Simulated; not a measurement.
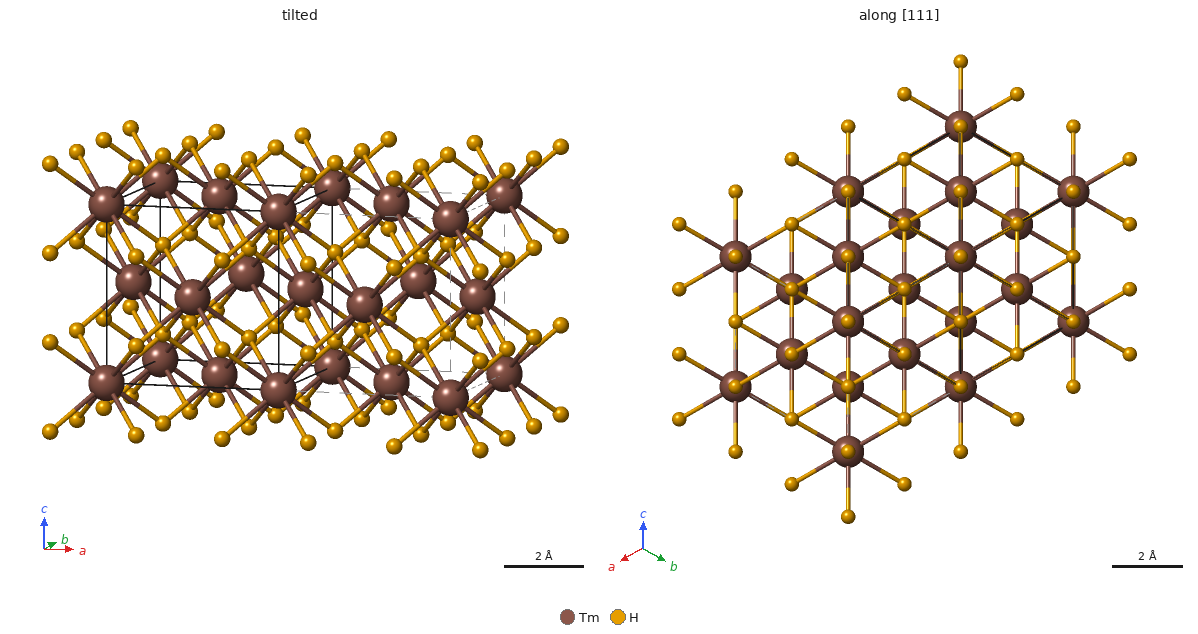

This ball-and-stick model is shown slightly off an axis and along [111]. The structure is repeated 2×1×1 times; solid lines mark one conventional unit cell. Some neighbours outside the box are added. Cell: a = 4.604 Å, b = 4.604 Å, c = 4.604 Å, α = 90.00°, β = 90.00°, γ = 90.00°.

Explain the picture.

The material is TmH$_{2}$. Symmetry: Fm-3m (No. 225), face-centred cubic lattice. Among the common structure types it is fluorite (CaF₂ type). Content of the cell: 4 Tm, 8 H (Z = 4). Tm is coordinated by eight H in a cubic arrangement at about 2.0 Å. Around each H lie four Tm in a tetrahedral arrangement at about 2.0 Å. The bonds build a three-dimensional framework.

Provenance: a structure as deposited in the Crystallography Open Database. The cell was then strained or its atoms displaced on purpose. It went into a calculation with the program.

At this level of theory the cell isn't at rest (compressed, at 47 GPa), so its distances can differ from those at equilibrium, the more so the softer the solid.

Time and hardware: the run behind this (3 atoms in its input) took 0.94 s of wall time on 2 threads of Arm Neoverse V2, with a peak memory of 0.28 GiB. The host was shared, so the time is rough. The program was a development build.
